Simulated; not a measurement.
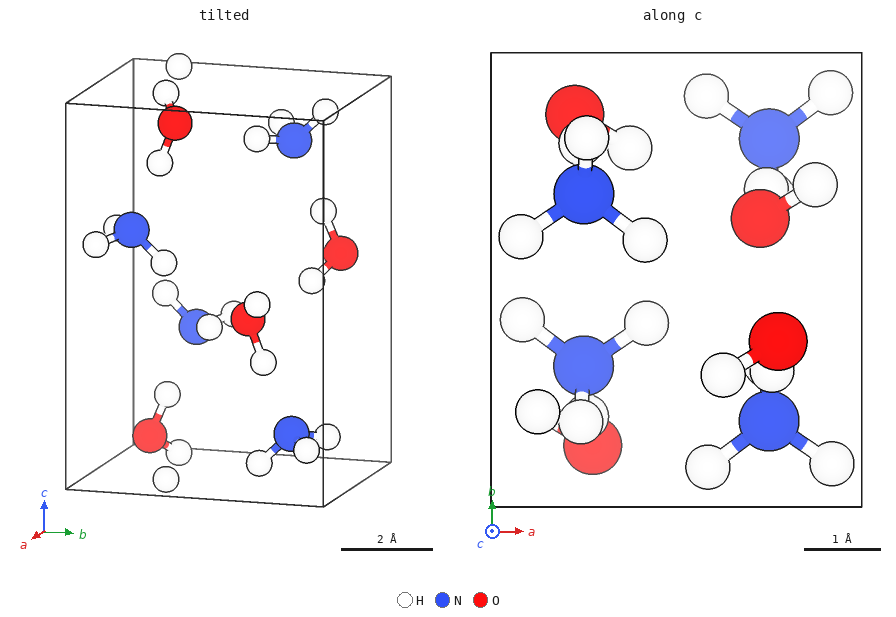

Structure drawing (ball-and-stick), viewed slightly off an axis and along the c axis. Lines trace the edges of the conventional unit cell.

Bond cut-offs: H–N up to 1.32 Å, H–O up to 1.27 Å (cut-off distances).

> What is the chemical formula?

H$_{5}$NO. The cell holds 20 H, 4 N, 4 O, counting shared atoms by their share.

> What are the crystal system and the lattice centring?

Primitive orthorhombic.

> What does the coordination shell of O look like?

Each O has two H in a bent arrangement at about 1.0 Å.

> Describe the bonded network.

The bonds build separate H2O and H3N groups.

Provenance: a structure listed in the Materials Project. Earlier steps of the study may have refined or changed the cell and positions. It was run through an electronic-structure code as a DFT input.

Cost: the run behind this (28 atoms in its input) needed 29 s of wall time on one thread of Intel Xeon Platinum 8259CL (Skylake/Cascade Lake), with a peak memory of 0.6 GiB. The host was shared with other jobs. The program was a development build.
